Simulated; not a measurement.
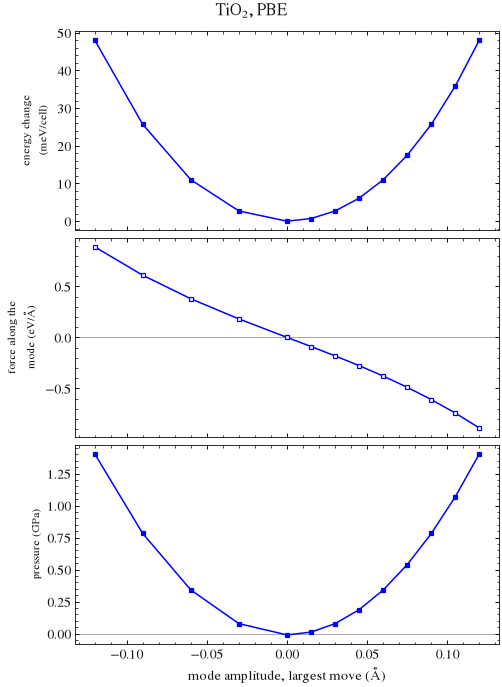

**Figure.** Energy change, force along the mode and pressure against mode amplitude for TiO₂, space group P4_2/mnm (No. 136).

The points at mode amplitude −0.09, −0.03, 0.06 and 0.12 follow from computed ones by symmetry.

The energy rises on both sides of the starting structure, which is therefore the lowest of these points. The energy change is 48.1 meV/cell at mode amplitude −0.120 Å and 48.1 meV/cell at 0.120 Å; the lowest computed point is at mode amplitude 0.000 Å (0.0 meV/cell), and no other minimum shows. The force along the mode falls from 0.89 eV/Å at mode amplitude −0.120 Å to −0.89 eV/Å at 0.120 Å, and changes sign near 0.000 Å. The pressure goes from 1.405 GPa at mode amplitude −0.120 Å to 1.405 GPa at 0.120 Å, not monotonically, with a low of −0.010 GPa at 0.000 Å. The harmonic force constant k (E = k x²/2 near the start) is 5.94 eV/Å².

Method: a normal mode of the cell frozen into a crystal at growing amplitude, by plane-wave density functional theory with PAW datasets, free energies less that of the undisturbed cell, pressure positive in compression; scalar-relativistic. Level: PBE+U, no spin polarisation.

```
       setting                   value
   wave cutoff                  420 eV
        k mesh                  6×6×10
   occupations                Gaussian
smearing width                 0.05 eV
       k shift  (0, 0, 0) (mesh steps)
         start                 relaxed
```

The given structure:
```xyz
6
Lattice="4.6404 0.0000 0.0000 0.0000 4.6404 0.0000 0.0000 0.0000 3.0064" Properties=species:S:1:pos:R:3 pbc="T T T"
Ti    0.0000    0.0000    0.0000
Ti    2.3202    2.3202    1.5032
O     1.4183    1.4183    0.0000
O     0.9019    3.7385    1.5032
O     3.2221    3.2221    0.0000
O     3.7385    0.9019    1.5032
```

Displacement pattern for amplitude 1 (x, y, z for each atom, in the order of the cell):
```tsv
atom	x	y	z
Ti1	0.00	0.00	-1.00
Ti2	0.00	0.00	1.00
O3	0.00	0.00	0.12
O4	0.00	0.00	-0.12
O5	0.00	0.00	0.12
O6	0.00	0.00	-0.12
```

Cost: 9 of the runs behind this (PBE+U single point; inputs of 6 atoms) needed 12 to 28 s of wall time each (median 19 s), on 2 threads of Intel Xeon at 2.5 GHz (Skylake/Cascade Lake). Launch command: `dft run input.yaml --threads 2 --pin off --max-ram 5120MiB --backend cpu --events-out ev --progress --plain --runs-dir out`. The hosts were shared with other jobs. The program was a development build.
